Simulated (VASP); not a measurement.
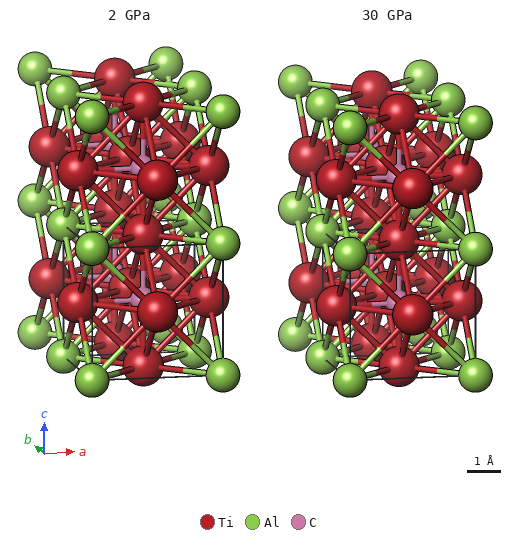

A crystal of Ti3AlC (set up in Pm-3m), relaxed (cell and atoms) at several target pressures. The picture shows the first and the last member. The picture is a ball-and-stick view of the cell of the calculation, repeated 1 × 2 × 2 with one cell outlined, seen slightly off an axis.

Computed with VASP 6.6.1: PBEsol, VASP PAW PBE potentials, recommended. (plane-wave cutoff 600 eV; k-point mesh 5 × 5 × 5; occupations fermi-dirac; smearing width 0.05 eV; no spin polarisation)

```
pressure (GPa)  volume (Å³/atom)  a (Å)
             2            14.038  4.125
             5            13.806  4.102
            10            13.444  4.066
            20                 ?      ?
            30            12.346  3.952
```

> One row is withheld. What does the calculation give there?

A parabola through three neighbouring rows (5, 10, 30) gives, with Lagrange weights, (−0.8000)(13.806) + (1.5000)(13.444) + (0.3000)(12.346) = 12.825 Å³/atom. The calculation gives 12.841 Å³/atom (a = 4.004 Å). The estimate is 0.016 Å³/atom too low. From the first member to the last: Ti–Ti 2.917 → 2.795 Å, Al–Ti 2.917 → 2.795 Å, C–Ti 2.063 → 1.976 Å.

The whole series:

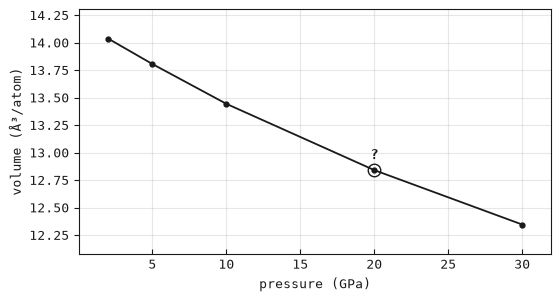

Time and hardware: 5 timed runs behind this (PBEsol cell relaxation; inputs of 5 atoms) needed 2.2 to 4.5 min of wall time each (median 2.6 min), on one MPI rank of Intel Xeon Platinum 8259CL (Skylake/Cascade Lake). Launch command: `mpirun -np 1 vasp_std > vasp.out`. The hosts were shared with other jobs, which can slow a run.
